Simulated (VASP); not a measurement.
# CuAu$_{3}$: 7 runs along one coordinate

System: CuAu$_{3}$ (4 atoms in the cell).
Method: Kohn-Sham DFT of a periodic cell, PBEsol, VASP PAW PBE potentials, recommended, no spin polarisation (VASP 6.6.1).

The 7 runs differ only in the geometry, by an even scaling of the cell at fixed fractional positions. The structure derives from an entry of the Crystallography Open Database.

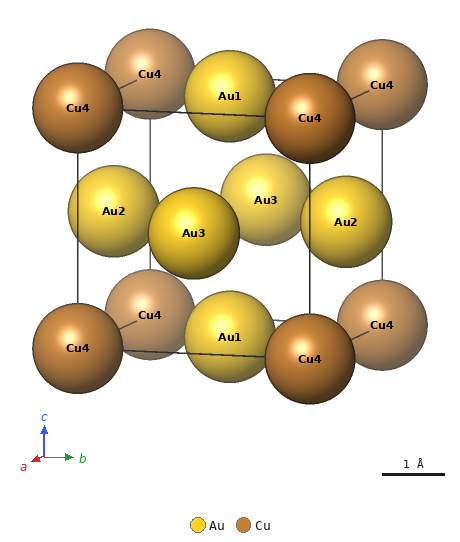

Figure 1. The structure of run 4 (spheres-only view of the cell of the calculation, seen slightly off an axis; atoms are numbered from 1 in the order of the input).

### INCAR of run 4
```
  ALGO = Normal
  EDIFF = 1E-7
  ENCUT = 520
  GGA = PS
  ISIF = 2
  ISMEAR = -1
  LASPH = T
  LCHARG = F
  LREAL = F
  LWAVE = F
  NBANDS = 30
  NELM = 60
  PREC = Accurate
  SIGMA = 0.05
```

### KPOINTS of run 4
```
k-points
0
Gamma
  7 7 7
```

### POSCAR of run 4
```
CuAu3
1.0
    3.9800000000      0.0000000000      0.0000000000
    0.0000000000      3.9800000000      0.0000000000
    0.0000000000      0.0000000000      3.9800000000
Au Cu
3 1
Direct
    0.5000000000      0.5000000000      0.0000000000
    0.5000000000      0.0000000000      0.5000000000
    0.0000000000      0.5000000000      0.5000000000
    0.0000000000      0.0000000000      0.0000000000
```

Command:
```bash
cat potpaw_PBE.64/Au/POTCAR potpaw_PBE.64/Cu/POTCAR > POTCAR
mpirun -np 1 vasp_std > vasp.out
```

Run 6 differs from it as follows:
```diff
-    3.9800000000      0.0000000000      0.0000000000
-    0.0000000000      3.9800000000      0.0000000000
-    0.0000000000      0.0000000000      3.9800000000
+    4.0323744272      0.0000000000      0.0000000000
+    0.0000000000      4.0323744272      0.0000000000
+    0.0000000000      0.0000000000      4.0323744272
```

### Results, with one run withheld

| run | volume per atom (Å³) | free energy per atom, from the lowest run given (meV) | pressure (GPa) |
| --- | --- | --- | --- |
| 1 | 14.816 | 28.24 | 11.28 |
| 2 | 15.131 | 10.51 | 6.58 |
| 3 | 15.446 | 1.46 | 2.46 |
| 4 | 15.761 | 0.00 | −1.14 |
| 5 | 16.076 | 5.19 | −4.29 |
| 6 | 16.392 | ? | ? |
| 7 | 16.707 | 32.15 | −9.39 |

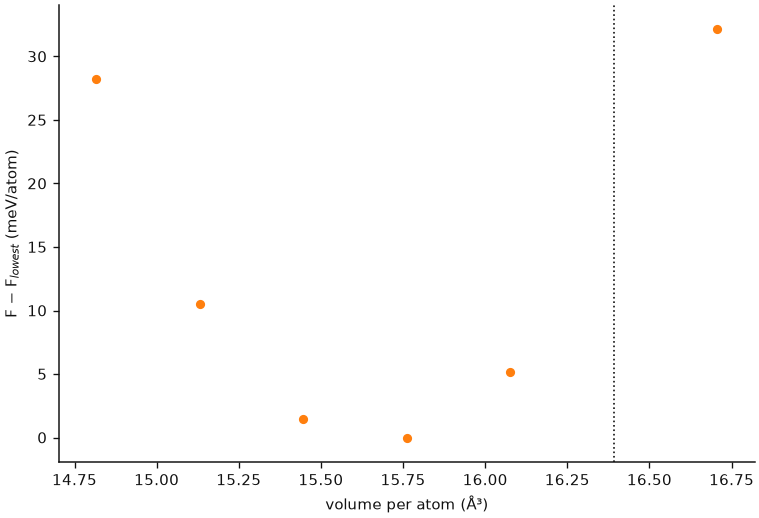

Figure 2. Free energy per atom of the runs given; the dotted line marks run 6.

Fit the runs given and predict run 6.

A cubic polynomial in V^(−2/3) (the Birch–Murnaghan form), fitted to the 6 runs given, misses them by at most 0.01 meV per atom. With x = V^(−2/3) − 0.15993 Å⁻², it reads F = −0.2563 + 326.67 x + 7.5425e+05 x² + 4.229e+06 x³ (meV per atom). At run 6 it gives 16.17 meV per atom, and the run itself gives 16.16. The slope of the fit gives a pressure −dF/dV of −6.91 GPa there, and the run prints −7.03 GPa. The two needn't agree exactly: the fit is approximate, and the printed stress carries an error of its own. The fit has its minimum at 15.667 Å³ per atom, where V d²F/dV² gives 174 GPa: the bulk modulus at this level, since symmetry fixes the shape and the positions.

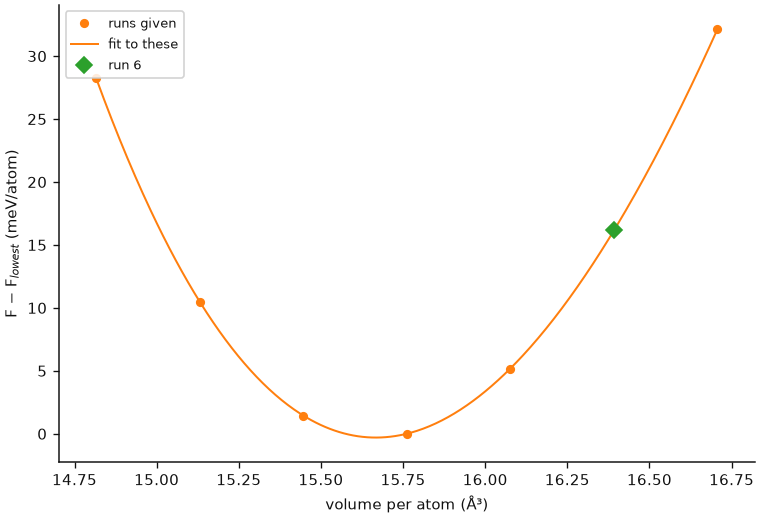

Figure 3. The fit and the withheld run.

### OSZICAR and lines of OUTCAR (run 6)
```
N       E                     dE             d eps       ncg     rms          rms(c)
DAV:   1     0.353120599207E+03    0.35312E+03   -0.21643E+04  1224   0.178E+03
DAV:   2     0.314497000085E+01   -0.34998E+03   -0.32636E+03  1298   0.385E+02
DAV:   3    -0.175350376358E+02   -0.20680E+02   -0.19964E+02  1346   0.982E+01
DAV:   4    -0.179268550664E+02   -0.39182E+00   -0.39111E+00  1364   0.122E+01
DAV:   5    -0.179394951420E+02   -0.12640E-01   -0.12639E-01  1680   0.241E+00    0.170E+01
DAV:   6    -0.168132990231E+02    0.11262E+01   -0.12516E+01  1640   0.680E+01    0.897E+00
DAV:   7    -0.163618330128E+02    0.45147E+00   -0.44249E+00  1416   0.987E+01    0.979E+00
DAV:   8    -0.161352612176E+02    0.22657E+00   -0.28408E+00  1670   0.224E+01    0.392E+00
DAV:   9    -0.161455233668E+02   -0.10262E-01   -0.24854E-01  1578   0.127E+01    0.122E+00
DAV:  10    -0.161247222567E+02    0.20801E-01   -0.14602E-01  1426   0.852E+00    0.193E-01
DAV:  11    -0.161243442379E+02    0.37802E-03   -0.40850E-03  1818   0.121E+00    0.683E-02
DAV:  12    -0.161242941481E+02    0.50090E-04   -0.23994E-04  1852   0.328E-01    0.204E-02
DAV:  13    -0.161242920681E+02    0.20800E-05   -0.22497E-05  1866   0.854E-02    0.366E-03
DAV:  14    -0.161242922013E+02   -0.13324E-06   -0.82661E-07  1386   0.740E-03    0.150E-03
DAV:  15    -0.161242921728E+02    0.28549E-07   -0.19646E-07   892   0.123E-02
   1 F= -.16124292E+02 E0= -.16116971E+02  d E =-.146417E-01
[... from OUTCAR:]
  free energy    TOTEN  =       -16.12429217 eV
  energy without entropy =      -16.10965049  energy(sigma->0) =      -16.11697133
 E-fermi :   8.3234     XC(G=0): -12.6432     alpha+bet :-13.2826
  free  energy   TOTEN  =       -16.1242921728 eV
  energy  without entropy=      -16.1096504873  energy(sigma->0) =      -16.11697133
```

Notes: Spin–orbit coupling is left out, which matters for Au.

Wall times with 4 atoms in the input: PBEsol single point, 39 s; PBEsol equation of state (6 runs), 38 to 51 s each. They ran on one MPI rank of Intel Xeon Platinum 8259CL (Skylake/Cascade Lake). This isn't a like-for-like benchmark. The hosts were shared with other jobs, which can slow a run.
